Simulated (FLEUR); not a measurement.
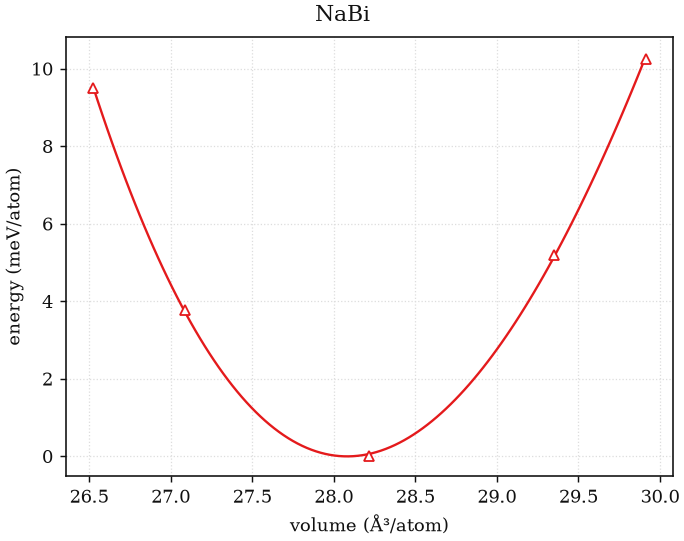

The plot gives the computed energy against volume for NaBi, space group P4/mmm (No. 123).

The given structure:
```xyz
2
Lattice="3.4052 0.0000 0.0000 0.0000 3.4052 0.0000 0.0000 0.0000 4.8671" Properties=species:S:1:pos:R:3 pbc="T T T"
Bi    0.0000    0.0000    0.0000
Na    1.7026    1.7026    2.4336
```

Calculation (FLEUR MaX-R8.1 (later development tree)): all-electron LAPW DFT, no spin polarisation; energies at scaled volumes of the given cell, shape and fractions fixed, counted from the fit's minimum, third-order Birch-Murnaghan fit. Level: AM05.

| setting | value |
| --- | --- |
| k mesh | 8×8×6 |
| occupations | Fermi–Dirac |
| smearing width | 0.05 eV |
| potentials | all electron |
| program settings | basis FLAPW, kmax 4.1 1/bohr |

This calculation gives: equilibrium volume 28.08 Å³/atom and bulk modulus 31.5 GPa.

Now the level changes from AM05 to PBEsol. How do these quantities change?

The equilibrium volume falls from 28.08 to 27.70 Å³/atom (−1.4 %) and the bulk modulus rises from 31.5 to 33.2 GPa (+5.4 %).

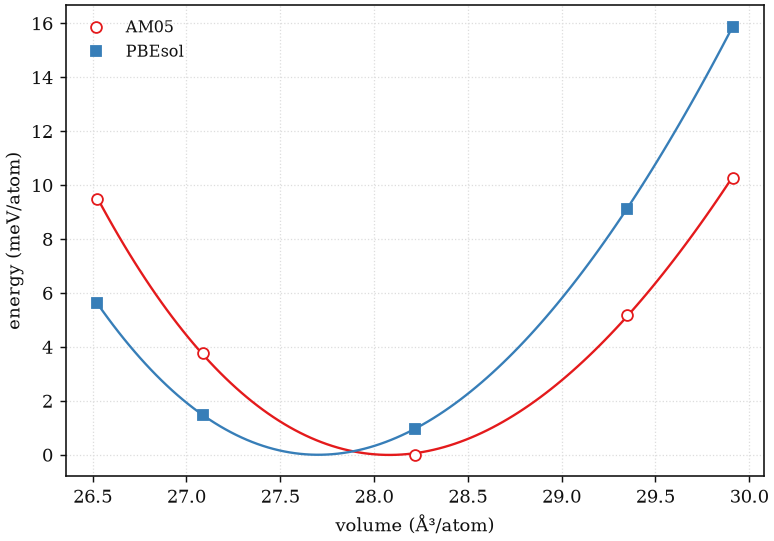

The two results together.

For both, limits of the calculation: spin-orbit coupling left out, heavy elements; the atomic fractions, and in a volume scan the shape, are frozen while scaling, which makes layered, chain and framework solids too stiff.

V0 and the bulk modulus come from third-order Birch–Murnaghan fits.
